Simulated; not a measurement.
```
Co
1.0
     2.45642    0.00000    0.00000
    -1.22821    2.12732    0.00000
     0.00000    0.00000   20.96947
Co
3
Cartesian
  1.2282 0.7091 8.5000
  0.0000 1.4182 10.4562
  1.2282 0.7091 12.4125
```

Spin-polarised.

Theory: DFT PBEsol, scalar-relativistic, plane waves, PAW.

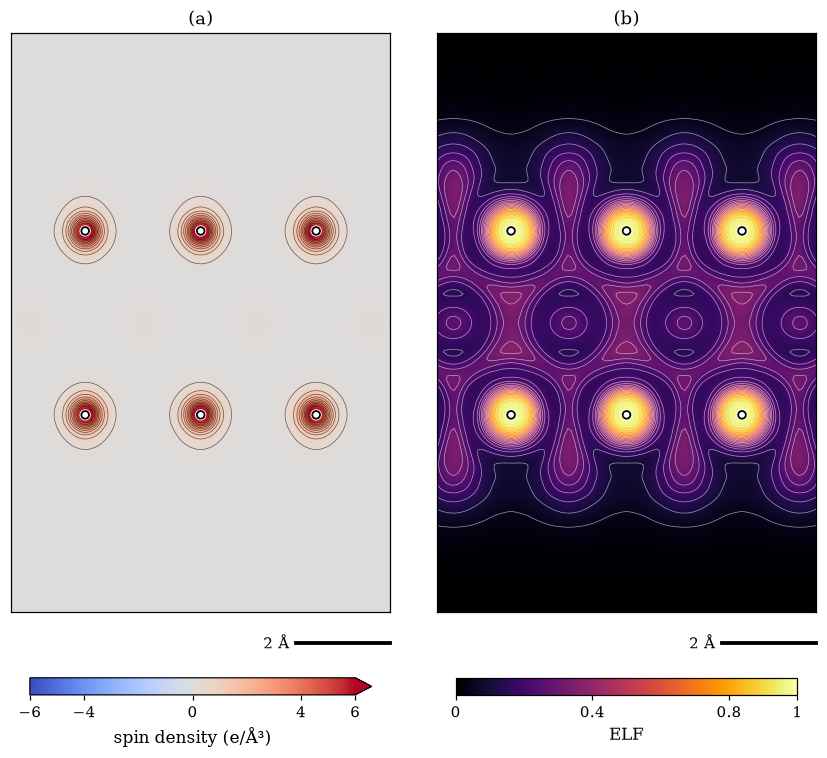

Co (slab). (a) spin density; (b) ELF on the (100) plane of the calculation cell, a cut from vacuum to vacuum. Circles mark the nuclei in the plane (Co).

Describe what can be read from this map.

- Atoms in the plane: Co.
- Atoms just off the plane (Co, 0.7 Å away) can leave unmarked features too.
- Co–Co (2.46 Å): the ELF is about 0.25 at the midpoint: no shared electron pair shows on this line.
- The features right at Co lie inside the PAW spheres, where the map follows smoothed inner orbitals and isn't to be read closely.
- The largest spin moments sit on Co: +1.8 μB (×3) in one cell of 3 atoms: parallel main moments (a ferromagnetic arrangement) in this solution. The cell of the calculation (3 atoms) carries 5.1 μB of net spin moment.

A run of the PBEsol relaxation behind this (3 atoms in its input) took 3.4 min (wall time) on one thread of Intel Xeon at 2.5 GHz (Skylake/Cascade Lake), with a peak memory of 0.44 GiB. The host was shared, so the time is rough. The program was a development build.
